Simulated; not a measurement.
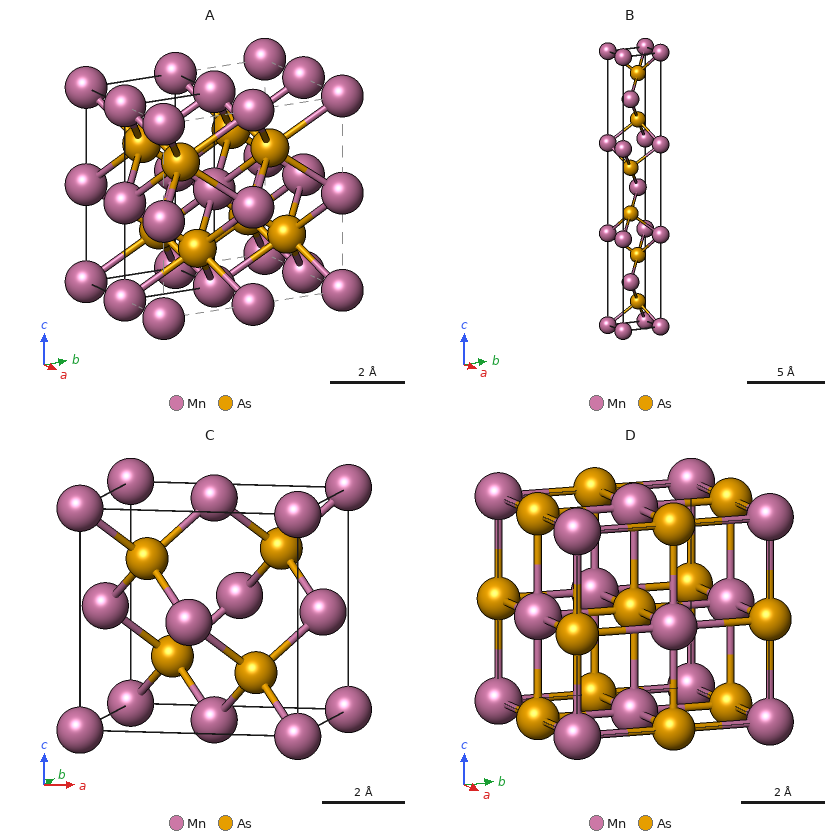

Four structures of MnAs, each relaxed to rest (conventional cells in solid outline, small ones repeated, each panel with its own scale). Method: DFT PBEsol, scalar-relativistic, plane waves, PAW, with collinear spins.

> Give the type and space group of each panel.

A: nickel arsenide (NiAs) type, P6_3/mmc; B: 12 atoms a cell on a primitive hexagonal lattice, P-6m2; C: zinc blende (sphalerite type), F-43m; D: rock salt (NaCl type), Fm-3m.

> Rank them by energy, lowest first.

A, then D (+208 meV/atom), B (+304 meV/atom) and C (+552 meV/atom), energies at zero smearing.

> Collect the results in a table.

| panel | structure | E − E(lowest) (meV/atom) | volume (Å³/atom) | gap (eV) |
| --- | --- | --- | --- | --- |
| A | P6_3/mmc | 0 | 14.7 | metal |
| D | Fm-3m | 208 | 16.1 | metal |
| B | P-6m2 | 304 | 16.3 | metal |
| C | F-43m | 552 | 20.9 | metal |

Some of these may be structure types tried for this composition rather than known phases, and the most stable form need not be among them. Gaps are taken on the k-mesh, the band path or extra points of each run.

Wall-clock times: PBEsol cell relaxation (3 runs, 2 to 12 atoms), 23 s to 16 min each on 1 to 2 threads; PBEsol single point (4 atoms), 1.7 min on one thread. They ran on various Arm Neoverse and Intel Xeon processors (where recorded). The times give a sense of scale, and aren't a controlled comparison. Some hosts were shared, so the times are rough. The program was a development build.
